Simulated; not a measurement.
## Zn12In8O23 (charge +2): single-point calculation (part 4 of 4)

Continued. System: Zn12In8O23 (defect cell, 43 atoms in the cell, total charge +2). Method: DFT PBE, scalar-relativistic, plane waves, PAW, spin-polarised; cutoff 420 eV, 2×2×1 k-mesh, Gaussian smearing of 0.05 eV, collinear spins. The structure derives from a Materials Project entry.

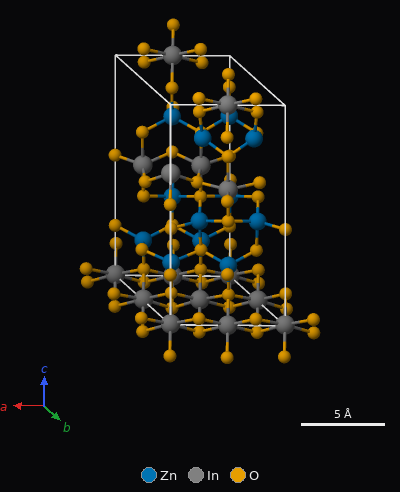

Fig. 1: The input geometry (ball-and-stick view of the cell of the calculation, seen at an oblique angle; bonded neighbours outside the cell are drawn too). An atom can appear more than once, as a periodic image.

**Output, continued**
```
  k-point 3 ↓: bands = ["-11.2140", "-11.1281", "-11.0018", "-10.9676", "-10.2801", "-10.2200", "-10.1454", "-10.0966", "-10.0808", "-10.0417", "-10.0211", "-9.9080", "-9.8625", "-9.8123", "-9.7851", "-9.7751", "-9.7514", "-9.7095", "-9.6681", "-9.6513", "-9.6149", "-9.5157", "-9.3354", "-6.7206", "-6.7138", "-6.6945", "-6.6649", "-6.6380", "-6.1999", "-6.1810", "-6.0967", "-6.0323", "-5.9689", "-5.9099", "-5.8919", "-5.8734", "-5.8579", "-5.8123", "-5.7614", "-5.6310",
      "-5.3896", "-5.3816", "-5.3685", "-5.3617", "-5.3461", "-5.3117", "-5.3043", "-5.2953", "-5.2842", "-5.2708", "-5.2630", "-5.2510", "-5.2368", "-5.2142", "-5.1907", "-5.1858", "-5.1671", "-5.0605", "-5.0364", "-4.9778", "-4.9590", "-4.7164", "-4.6782", "0.9223", "1.0083", "1.1340", "1.2026", "1.2181", "1.2711", "1.3061", "1.3578", "1.4000", "1.4261", "1.4840", "1.5074", "1.5430", "1.5479", "1.5706", "1.6041", "1.6157",
      "1.6468", "1.7420", "1.7738", "1.8071", "1.8292", "1.8452", "1.8582", "1.8703", "1.8848", "1.8898", "1.9211", "1.9464", "1.9510", "1.9874", "2.0133", "2.0386", "2.0734", "2.0853", "2.1110", "2.1269", "2.1389", "2.1705", "2.1969", "2.2592", "2.2906", "2.3124", "2.3388", "2.4192", "2.4660", "2.5032", "2.5445", "2.5915", "2.6001", "2.6172", "2.6310", "2.6543", "2.6663", "2.6916", "2.6977", "2.7232",
      "2.7372", "2.7722", "2.7725", "2.7934", "2.8043", "2.8600", "2.8640", "2.8944", "2.9269", "2.9726", "3.0089", "3.0565", "3.1101", "3.1714", "3.4073", "3.4674", "3.5282", "3.6006", "3.7143", "3.7360", "3.8402", "3.8773", "3.8889", "3.9394", "4.0384", "4.1170", "4.1517", "4.2150", "4.2847", "4.4311", "4.4361", "4.4624", "4.5261", "4.6223", "4.6968", "4.7438", "4.7721", "4.8112", "4.8417", "4.9971",
      "5.1250", "5.1733", "5.1990", "5.2523", "5.2653", "5.2898", "5.3590", "5.4311", "5.5044", "5.5379", "5.5735", "5.6733", "5.6911", "5.7314", "5.7776", "5.7923", "5.8239", "5.8691", "6.0702", "6.1112", "6.1802", "6.2108", "6.2513", "6.2803", "6.2953", "6.4078", "6.5190", "6.5304", "6.5507", "6.5787", "6.6439", "6.6629", "6.9442", "9.0035", "10.1703", "10.4124", "10.4588", "10.5942", "10.8724", "11.2762",
      "11.4772", "12.0917", "12.2967", "12.3526", "12.4550", "12.5081", "12.5813", "12.7952", "12.9738", "13.0543", "13.3400", "13.6122", "13.8994", "14.0047", "14.1027", "14.2311", "14.3094", "14.5534", "14.7958", "14.8725", "14.9180", "15.0449", "15.1585", "15.2660", "15.2988", "15.4086", "15.4649", "15.5400", "15.7500", "15.7786", "15.8669", "15.9020", "15.9151", "16.2152", "16.3319", "16.4752"]
--- Löwdin populations: 43 sites ---
  site symbol       q [e]    m [muB]
     0     Zn     10.5355    -0.0015
     1     Zn     10.5673     0.0062
     2     Zn     10.5672     0.0061
     3     Zn     10.5698     0.0069
     4     Zn     10.5368    -0.0273
     5     Zn     10.5305    -0.0152
     6     Zn     10.5305    -0.0152
     7     Zn     10.5295    -0.0140
     8     Zn     10.5538    -0.0039
     9     Zn     10.5419    -0.0071
    10     Zn     10.5419    -0.0071
    11     Zn     10.5415    -0.0062
    12     In     11.8823     0.0012
    13     In     11.8855     0.0017
    14     In     11.8854     0.0017
    15     In     11.8673     0.0013
    16     In     12.4879     0.1903
    17     In     11.9087     0.0006
    18     In     11.9087     0.0006
    19     In     11.9087     0.0012
    20      O      7.0427     0.0221
    21      O      7.0427     0.0222
    22      O      7.0446     0.0254
    23      O      7.1496    -0.0671
    24      O      7.1445    -0.1080
    25      O      7.1445    -0.1080
    26      O      7.1452    -0.1065
    27      O      6.7761    -0.0011
    28      O      6.7196     0.0359
    29      O      6.7196     0.0358
    30      O      6.7187     0.0369
    31      O      7.0932    -0.2271
    32      O      7.0282    -0.0102
    33      O      7.0282    -0.0101
    34      O      7.0295    -0.0140
    35      O      6.8281    -0.0187
    36      O      6.8384     0.0097
    37      O      6.8384     0.0096
    38      O      6.8406     0.0146
    39      O      6.7854    -0.0549
    40      O      6.8200    -0.0124
    41      O      6.8200    -0.0124
    42      O      6.8142    -0.0029
  spilling = 0.006008 (of n_electrons = 384.000000)
--- Bader charges: 43 sites ---
  site symbol  charge [e]  shift [e]    m [muB]
     0     Zn      1.2735     0.0064    -0.0020
     1     Zn      1.0999     0.0098     0.0239
     2     Zn      1.1005     0.0098     0.0237
     3     Zn      1.0933     0.0096     0.0263
     4     Zn      1.2920     0.0058    -0.0358
     5     Zn      1.2697     0.0088    -0.0200
     6     Zn      1.2698     0.0088    -0.0200
     7     Zn      1.2700     0.0088    -0.0185
     8     Zn      1.2313     0.0081    -0.0044
     9     Zn      1.2597     0.0083    -0.0083
    10     Zn      1.2597     0.0083    -0.0084
    11     Zn      1.2611     0.0082    -0.0074
    12     In      1.8529     0.0007     0.0007
    13     In      1.8472     0.0008     0.0005
    14     In      1.8473     0.0008     0.0006
    15     In      1.8656     0.0007     0.0007
    16     In      1.2083     0.0012     0.1583
    17     In      1.8167     0.0030    -0.0007
    18     In      1.8168     0.0030    -0.0007
    19     In      1.8169     0.0030    -0.0005
    20      O     -1.1717     0.0066     0.0204
    21      O     -1.1717     0.0066     0.0205
    22      O     -1.1740     0.0065     0.0232
    23      O     -1.1474     0.0081    -0.0626
    24      O     -1.1385     0.0085    -0.0995
    25      O     -1.1385     0.0085    -0.0995
    26      O     -1.1392     0.0085    -0.0981
    27      O     -1.2189     0.0031    -0.0013
    28      O     -1.1555     0.0022     0.0350
    29      O     -1.1556     0.0022     0.0349
    30      O     -1.1536     0.0022     0.0360
    31      O     -1.0761     0.0096    -0.2180
    32      O     -1.1768     0.0049    -0.0092
    33      O     -1.1767     0.0049    -0.0092
    34      O     -1.1786     0.0049    -0.0127
    35      O     -1.1777     0.0021    -0.0177
    36      O     -1.1724     0.0036     0.0094
    37      O     -1.1724     0.0036     0.0093
    38      O     -1.1721     0.0036     0.0137
    39      O     -1.1546     0.0010    -0.0509
    40      O     -1.1798     0.0024    -0.0115
    41      O     -1.1798     0.0024    -0.0115
    42      O     -1.1704     0.0022    -0.0025
  estimated error of the sums over rays = 3.9e-4 e
```

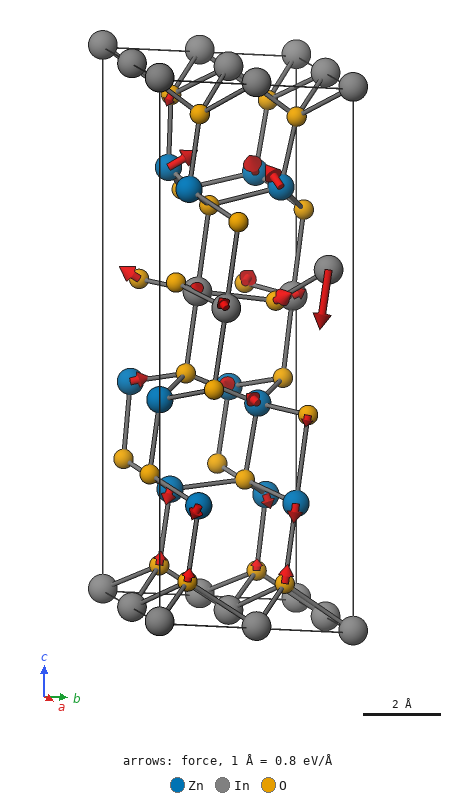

Fig. 2: Forces on the atoms as red arrows (ball-and-stick view of the cell of the calculation, seen slightly off an axis); the smallest are left out. The largest act on In17 (1.29 eV/Å); Zn4 (0.73 eV/Å); Zn2, Zn3 (0.68 eV/Å); O29, O30 (0.53 eV/Å), among others. Atoms are counted from 1 in the order of the input and aren't labelled in the picture. 

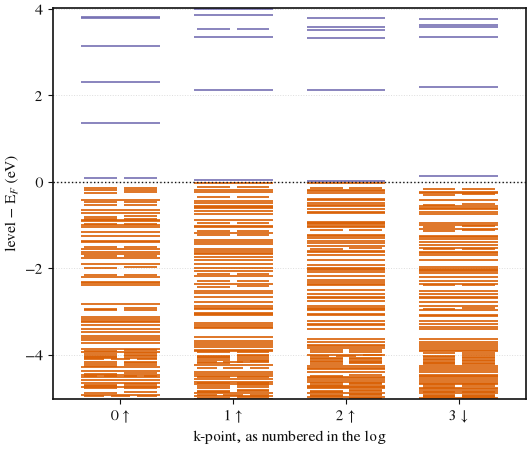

Fig. 3: Kohn–Sham levels near the Fermi level (dotted) at the few k-points that the log prints; levels within 0.02 eV of each other stand side by side. The system is metallic on the full mesh.

**Key numbers**

- outcome: converged
- electrons treated: 384
- free energy: −97678.6816 eV
- Fermi energy: 6.820 eV
- gap on the k-point mesh: none (metallic)
- net moment of the cell: −0.39 μB
- integrated absolute moment: 1.42 μB
- largest force (length of the vector): 1.288 eV/Å
- hardware: 4 threads of Arm Neoverse N1, 98 GiB of memory available, shared host
- wall time: 5.6 min (CPU time 21 min)
- peak memory: 2.9 GiB

**Notes**

The cell is charged and computed with a neutralising background, so its energy and pressure depend on the cell and aren't those of a real crystal. The k-point mesh is coarse for a cell of this size, so the results may not be converged.
